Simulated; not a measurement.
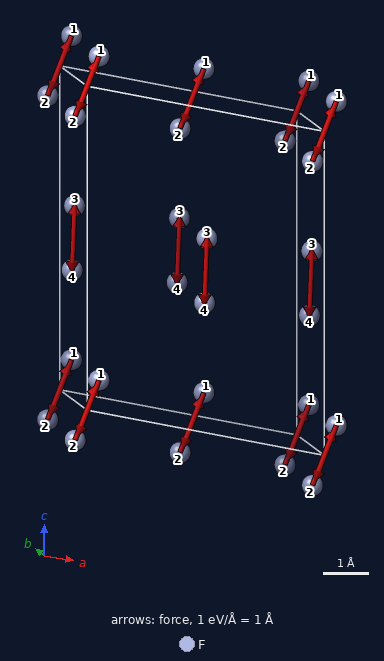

Starting geometry of a crystal of F (set up in C2/m) (coarse preliminary run) with the computed forces as red arrows. A ball-and-stick model of the conventional cell (2 times the calculation's cell), seen slightly off an axis. Lengths and directions refer to the drawn axes.

The calculation used DFT r2SCAN, scalar-relativistic, plane waves, PAW. Set-up: plane-wave cutoff 500 eV; k-point mesh 8 × 8 × 4; occupations gaussian; smearing width 0.1 eV; no spin polarisation; cell and atoms relaxed; force threshold 0.05 eV/Å; at most 80 steps.

Is this structure relaxed? If not, where do the atoms go?

It isn't relaxed: the largest force vector, on F atoms, is 1.53 eV/Å. The final displacements have little in common with the starting forces (cosine between the two patterns 0.07). The largest moves relative to the cell, 0.20 Å, are those of F1 and F2. F1 goes roughly along +a. The volume changes by −9.0 %, with a 5.500 → 5.449 Å (−0.9 %), b 3.280 → 3.134 Å (−4.5 %), c 7.284 → 7.197 Å (−1.2 %), β 102.2° → 108.1°. Near-neighbour distances that change, for instance: F3–F4 1.446 → 1.400 Å, F1–F2 1.440 → 1.400 Å. The space group stays C2/m (No. 12). The energy falls by 20.9 meV per atom in 6 accepted moves (7 points after the start). Largest force component: 1.5 eV/Å at the start, 0.048 eV/Å at the end. The pressure goes from −3.85 to −0.07 GPa. At 1 point the geometry stayed and the basis and grid were re-selected for the new cell (energy shift of 2.3 meV per atom at most each time). Cost: 3.1 min on 1 thread of Intel(R) Xeon(R) Processor @ 2.50GHz (Skylake/Cascade Lake), with other jobs on the host, peak memory 0.54 GiB.
